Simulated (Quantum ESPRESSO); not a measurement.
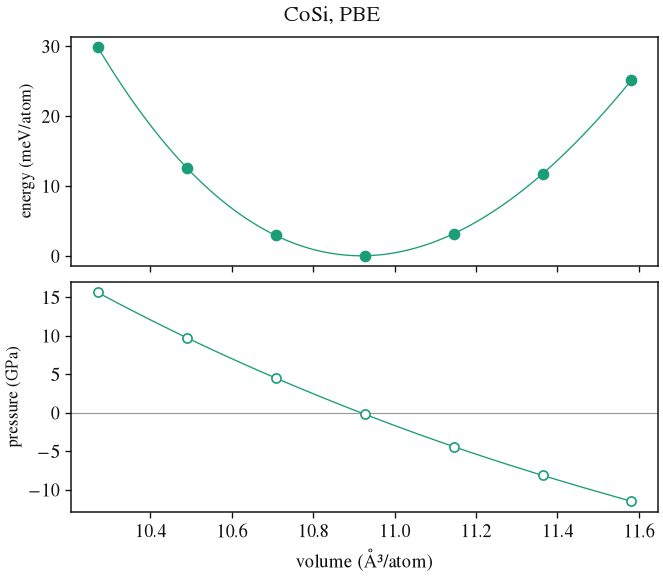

The picture above shows the energy and pressure against volume for CoSi, space group P2_13 (No. 198).

Structure:
```
Co Si
1.0
     4.43800    0.00000    0.00000
     0.00000    4.43800    0.00000
     0.00000    0.00000    4.43800
Co Si
4 4
Direct
  0.86000 0.64000 0.36000
  0.64000 0.36000 0.86000
  0.36000 0.86000 0.64000
  0.14000 0.14000 0.14000
  0.15700 0.34300 0.65700
  0.34300 0.65700 0.15700
  0.65700 0.15700 0.34300
  0.84300 0.84300 0.84300
```

Calculation (Quantum ESPRESSO 7.5): plane-wave DFT, collinear spins; energies at scaled volumes of the given cell, shape and fractions fixed, counted from the fit's minimum, third-order Birch-Murnaghan fit. Level: PBE, collinear spin.

- k mesh: 3×3×3
- occupations: Fermi–Dirac
- smearing width: 0.05 eV
- potentials: PseudoDojo 0.4.1 SR PBE standard
- wave cutoff: 1306 eV
- density cutoff: 5225 eV

### How stiff is the solid, and where is its volume at rest?

A third-order Birch–Murnaghan fit gives V0 = 10.92 Å³/atom, B0 = 223 GPa and B′ = 4.6.

### Read off the course of the pressure.

It falls from 15.60 GPa at volume 10.27 Å³/atom to −11.52 GPa at 11.58 Å³/atom, and changes sign near 10.92 Å³/atom.

Note: coarse k mesh; shape and atomic fractions are frozen while scaling, which makes layered, chain and framework solids too stiff.

The computed values:

| volume (Å³/atom) | energy (meV/atom) | pressure (GPa) |
| --- | --- | --- |
| 10.27 | 29.84 | 15.60 |
| 10.49 | 12.59 | 9.73 |
| 10.71 | 2.91 | 4.49 |
| 10.93 | 0.00 | −0.21 |
| 11.14 | 3.16 | −4.42 |
| 11.36 | 11.74 | −8.16 |
| 11.58 | 25.17 | −11.52 |

Run time: the PBE equation of state behind this (8 atoms in its input) took 14 min on one thread of Arm Neoverse V2. Command: `OMP_NUM_THREADS=1 pw.x -in pw.in > pw.out`. The host was shared, so the time is rough.
